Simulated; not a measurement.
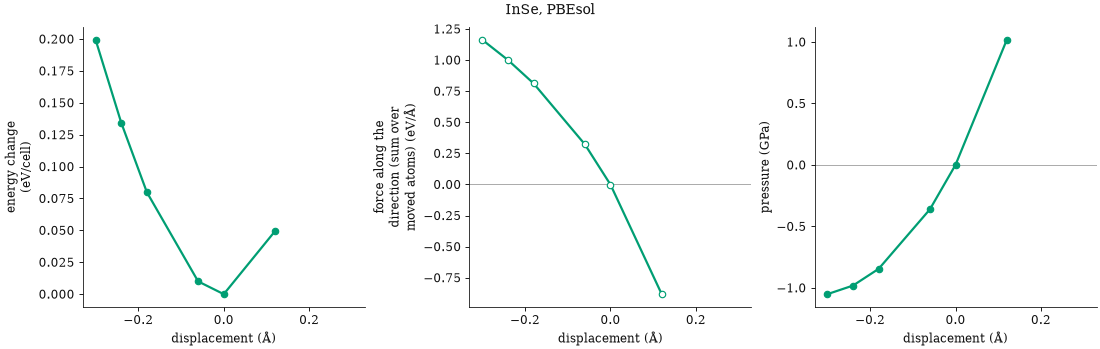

The figure shows the energy change, force along the direction (sum over moved atoms) and pressure against displacement for InSe, space group C2/m (No. 12).

The given structure:
```yaml
crystal:
  lattice:
    - [5.87493, -2.05527, -0.00529]
    - [5.87493, 2.05527, -0.00529]
    - [-1.60512, 0.00000, 4.27209]
  atoms:
    - { symbol: In, position: [0.88580, 0.88580, 0.02905] }
    - { symbol: In, position: [0.11420, 0.11420, 0.97095] }
    - { symbol: Se, position: [0.65472, 0.65472, 0.63749] }
    - { symbol: Se, position: [0.34528, 0.34528, 0.36251] }
```

Calculation: one atom of a crystal moved along a line, all else fixed, by plane-wave density functional theory with PAW datasets, free energies less that of the undisturbed cell, pressure positive in compression; scalar-relativistic. Level: PBEsol, no spin polarisation.

| setting | value |
| --- | --- |
| wave cutoff | 420 eV |
| k mesh | 8×8×6 |
| occupations | Gaussian |
| smearing width | 0.05 eV |
| k shift | (0, 0, 0) (mesh steps) |
| start | relaxed |
| moved atom | 3 |
| direction | (0.7807, 0, 0.6249) (Cartesian unit vector) |

The points at displacement 0.24 Å and 0.30 Å are left out of the plot. What values does the calculation give there?

```tsv
displacement (Å)	energy change (eV/cell)	force along the direction (sum over moved atoms) (eV/Å)	pressure (GPa)
0.24	0.2295	-2.21	2.538
0.30	0.3884	-3.11	3.544
```

Timing: 8 of the runs behind this (PBEsol single point; inputs of 4 atoms) took 27 to 52 s of wall time each (median 35 s), on one thread of Intel Xeon at 2.7 GHz. Launch command: `dft run input.yaml --threads 1 --pin off --max-ram 2560MiB --backend cpu --events-out ev --progress --plain --runs-dir out`. The hosts were shared with other jobs. The program was a development build.
